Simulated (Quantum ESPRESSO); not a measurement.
**Energy of Al$_{2}$O$_{3}$ along an even scaling of the cell**

System: Al$_{2}$O$_{3}$ (10 atoms in the cell).
Method: Kohn-Sham DFT of a periodic cell, PBE, SSSP 1.3 efficiency PBE, no spin polarisation (Quantum ESPRESSO 7.5).

The 7 runs differ only in the geometry, by an even scaling of the cell at fixed fractional positions. The structure derives from an entry of the Crystallography Open Database.

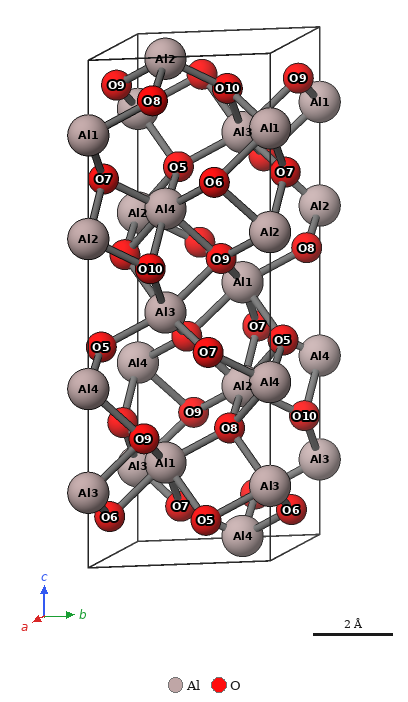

Figure 1. The structure of run 4 (ball-and-stick view of the cell 3 times as large as that of the calculation, set on its symmetry axes, seen slightly off an axis; atoms are numbered from 1 in the order of the input).

**Input of run 4**
```
&CONTROL
  calculation = 'scf'
  prefix = 'pwscf'
  outdir = './tmp'
  pseudo_dir = './pseudo'
  tprnfor = .true.
  tstress = .true.
  disk_io = 'low'
/
&SYSTEM
  ibrav = 0
  nat = 10
  ntyp = 2
  ecutwfc = 55
  ecutrho = 440
  nbnd = 33
  occupations = 'smearing'
  smearing = 'fd'
  degauss = 0.00367493
/
&ELECTRONS
  conv_thr = 2d-09
  electron_maxstep = 120
  mixing_beta = 0.5
/
ATOMIC_SPECIES
Al    26.9815 Al.pbe-n-kjpaw_psl.1.0.0.UPF
O     15.9990 O.pbe-n-kjpaw_psl.0.1.UPF
CELL_PARAMETERS bohr
   4.4980206081    2.5969334089    8.1860416085
  -4.4980206081    2.5969334089    8.1860416085
   0.0000000000   -5.1938668179    8.1860416085
ATOMIC_POSITIONS bohr
Al     0.0000000000   -0.0000000002   20.9274516512
Al     0.0000000000   -0.0000000001   15.9097355869
Al     0.0000000000    0.0000000000    3.6306731742
Al     0.0000000000   -0.0000000001    8.6483892385
O     -3.1185676480   -0.2076507955   10.2325520106
O      1.3794529601    2.8045842042   10.2325520106
O      1.7391146879   -2.5969334090   10.2325520106
O      3.1185676480    0.2076507953   14.3255728148
O     -1.3794529601   -2.8045842044   14.3255728148
O     -1.7391146879    2.5969334088   14.3255728148
K_POINTS automatic
7 7 7 0 0 0
```

**File pp_density.in of run 4**
```
&INPUTPP
  prefix = 'pwscf'
  outdir = './tmp'
  filplot = 'density.dat'
  plot_num = 0
/
&PLOT
  nfile = 1
  filepp(1) = 'density.dat'
  iflag = 3
  output_format = 6
  fileout = 'density.cube'
/
```

**File pp_potential.in of run 4**
```
&INPUTPP
  prefix = 'pwscf'
  outdir = './tmp'
  filplot = 'potential.dat'
  plot_num = 11
/
&PLOT
  nfile = 1
  filepp(1) = 'potential.dat'
  iflag = 3
  output_format = 6
  fileout = 'potential.cube'
/
```

**File bands.in of run 4**
```
&CONTROL
  calculation = 'bands'
  prefix = 'pwscf'
  outdir = './tmp'
  pseudo_dir = './pseudo'
  disk_io = 'low'
  verbosity = 'high'
/
&SYSTEM
  ibrav = 0
  nat = 10
  ntyp = 2
  ecutwfc = 55
  ecutrho = 440
  nbnd = 33
  occupations = 'smearing'
  smearing = 'fd'
  degauss = 0.00367493
/
&ELECTRONS
  conv_thr = 1d-08
  electron_maxstep = 120
  mixing_beta = 0.5
  diago_full_acc = .true.
/
ATOMIC_SPECIES
Al    26.9815 Al.pbe-n-kjpaw_psl.1.0.0.UPF
O     15.9990 O.pbe-n-kjpaw_psl.0.1.UPF
CELL_PARAMETERS bohr
   4.4980206081    2.5969334089    8.1860416085
  -4.4980206081    2.5969334089    8.1860416085
   0.0000000000   -5.1938668179    8.1860416085
ATOMIC_POSITIONS bohr
Al     0.0000000000   -0.0000000002   20.9274516512
Al     0.0000000000   -0.0000000001   15.9097355869
Al     0.0000000000    0.0000000000    3.6306731742
Al     0.0000000000   -0.0000000001    8.6483892385
O     -3.1185676480   -0.2076507955   10.2325520106
O      1.3794529601    2.8045842042   10.2325520106
O      1.7391146879   -2.5969334090   10.2325520106
O      3.1185676480    0.2076507953   14.3255728148
O     -1.3794529601   -2.8045842044   14.3255728148
O     -1.7391146879    2.5969334088   14.3255728148
K_POINTS crystal
60
 0.0000000000  0.0000000000  0.0000000000 1
 0.0625000000  0.0000000000  0.0000000000 1
 0.1250000000  0.0000000000  0.0000000000 1
 0.1875000000  0.0000000000  0.0000000000 1
 0.2500000000  0.0000000000  0.0000000000 1
 0.3125000000  0.0000000000  0.0000000000 1
 0.3750000000  0.0000000000  0.0000000000 1
 0.4375000000  0.0000000000  0.0000000000 1
 0.5000000000  0.0000000000  0.0000000000 1
 0.5000000000  0.0389600799 -0.0389600799 1
 0.5000000000  0.0779201598 -0.0779201598 1
 0.5000000000  0.1168802397 -0.1168802397 1
 0.5000000000  0.1558403196 -0.1558403196 1
 0.5000000000  0.1948003995 -0.1948003995 1
 0.5000000000  0.2337604794 -0.2337604794 1
 0.7662395206  0.5000000000  0.2337604794 1
 0.7282053033  0.5000000000  0.2717946967 1
 0.6901710861  0.5000000000  0.3098289139 1
 0.6521368689  0.5000000000  0.3478631311 1
 0.6141026517  0.5000000000  0.3858973483 1
 0.5760684344  0.5000000000  0.4239315656 1
 0.5380342172  0.5000000000  0.4619657828 1
 0.5000000000  0.5000000000  0.5000000000 1
 0.4285714286  0.4285714286  0.4285714286 1
 0.3571428571  0.3571428571  0.3571428571 1
 0.2857142857  0.2857142857  0.2857142857 1
 0.2142857143  0.2142857143  0.2142857143 1
 0.1428571429  0.1428571429  0.1428571429 1
 0.0714285714  0.0714285714  0.0714285714 1
 0.0000000000  0.0000000000  0.0000000000 1
 0.0366880240  0.0000000000 -0.0366880240 1
 0.0733760479  0.0000000000 -0.0733760479 1
 0.1100640719  0.0000000000 -0.1100640719 1
 0.1467520959  0.0000000000 -0.1467520959 1
 0.1834401199  0.0000000000 -0.1834401199 1
 0.2201281438  0.0000000000 -0.2201281438 1
 0.2568161678  0.0000000000 -0.2568161678 1
 0.2935041918  0.0000000000 -0.2935041918 1
 0.3301922157  0.0000000000 -0.3301922157 1
 0.3668802397  0.0000000000 -0.3668802397 1
 0.6331197603  0.3668802397  0.0000000000 1
 0.5887465069  0.4112534931  0.0000000000 1
 0.5443732534  0.4556267466  0.0000000000 1
 0.5000000000  0.5000000000  0.0000000000 1
 0.5665598801  0.5665598801  0.1168802397 1
 0.6331197603  0.6331197603  0.2337604794 1
 0.6141026517  0.6141026517  0.2717946967 1
 0.5950855431  0.5950855431  0.3098289139 1
 0.5760684344  0.5760684344  0.3478631311 1
 0.5570513258  0.5570513258  0.3858973483 1
 0.5380342172  0.5380342172  0.4239315656 1
 0.5190171086  0.5190171086  0.4619657828 1
 0.5000000000  0.5000000000  0.5000000000 1
 0.5000000000  0.0000000000  0.0000000000 1
 0.5443732534  0.0611467066  0.0611467066 1
 0.5887465069  0.1222934132  0.1222934132 1
 0.6331197603  0.1834401199  0.1834401199 1
 0.6774930137  0.2445868265  0.2445868265 1
 0.7218662671  0.3057335331  0.3057335331 1
 0.7662395206  0.3668802397  0.3668802397 1
```

Command:
```bash
OMP_NUM_THREADS=1 mpirun -n 2 pw.x -nk 2 -in pw.in > pw.out
OMP_NUM_THREADS=1 mpirun -n 1 pp.x -in pp_density.in > pp_density.out
OMP_NUM_THREADS=1 mpirun -n 1 pp.x -in pp_potential.in > pp_potential.out
OMP_NUM_THREADS=1 mpirun -n 2 pw.x -nk 2 -in bands.in > bands.out
```

Run 2 has the same physical settings and fractional positions; its lattice vectors (Å) are:
```
   2.348081    1.355665    4.273321
  -2.348081    1.355665    4.273321
   0.000000   -2.711330    4.273321
```

**Results, with one run withheld**

```tsv
run	volume per atom (Å³)	free energy per atom, from the lowest run given (meV)	pressure (GPa)	gap on the mesh (eV)
1	7.992	59.99	26.25	7.01
2	8.162	?	?	?
3	8.332	17.86	13.32	6.47
4	8.502	6.45	7.75	6.21
5	8.672	0.68	2.70	5.96
6	8.842	0.00	−1.86	5.72
7	9.012	3.95	−6.01	5.49
```

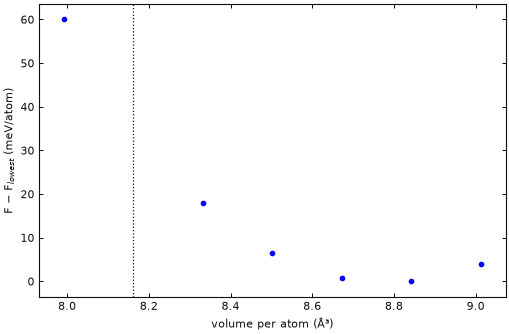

Figure 2. Free energy per atom of the runs given; the dotted line marks run 2.

Estimate the energy of run 2 from the others.

A cubic polynomial in V^(−2/3) (the Birch–Murnaghan form), fitted to the 6 runs given, misses them by under 0.01 meV per atom. With x = V^(−2/3) − 0.23921 Å⁻², it reads F = 4.3843 + 2212.4 x + 2.6077e+05 x² + 44918 x³ (meV per atom). At run 2 it gives 35.49 meV per atom, and the run itself gives 35.49. The slope of the fit gives a pressure −dF/dV of 19.74 GPa there, and the run prints 19.46 GPa. The two needn't agree exactly: the fit is approximate, and the printed stress carries an error of its own. The fit has its minimum at 8.780 Å³ per atom, where V d²F/dV² gives 233 GPa. Cell shape and fractional positions are held, so this is the stiffness under even scaling; the relaxed bulk modulus wasn't computed. The gap on the mesh goes, without turning, from 7.01 eV in run 1 to 5.49 eV in run 7; run 2 has 6.73 eV. These are gaps of this functional on this mesh, which can miss the band edges; they aren't the measured gap.

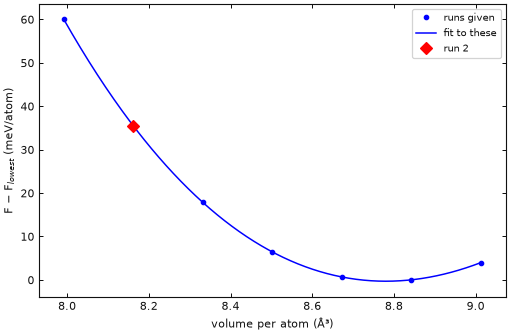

Figure 3. The fit and the withheld run.

**Some lines of the output (run 2)**
```
[...]
     total energy              =    -408.70556655 Ry
     total energy              =    -409.29697328 Ry
     total energy              =    -409.30887761 Ry
     total energy              =    -409.31165503 Ry
     total energy              =    -409.31293188 Ry
     total energy              =    -409.31313123 Ry
     total energy              =    -409.31310323 Ry
     total energy              =    -409.31311476 Ry
     total energy              =    -409.31311485 Ry
     the Fermi energy is    13.8547 ev
!    total energy              =    -409.31311485 Ry
     The total energy is F=E-TS. E is the sum of the following terms:
     Computing stress (Cartesian axis) and pressure
          total   stress  (Ry/bohr**3)                   (kbar)     P=      194.61
```

Wall-clock times with 10 atoms in the input: PBE single point (6 runs), 1.7 to 1.9 min each; PBE band structure, 3.8 min. They ran on 2 MPI ranks of Arm Neoverse V1. This isn't a like-for-like benchmark. The hosts were shared with other jobs, which can slow a run.
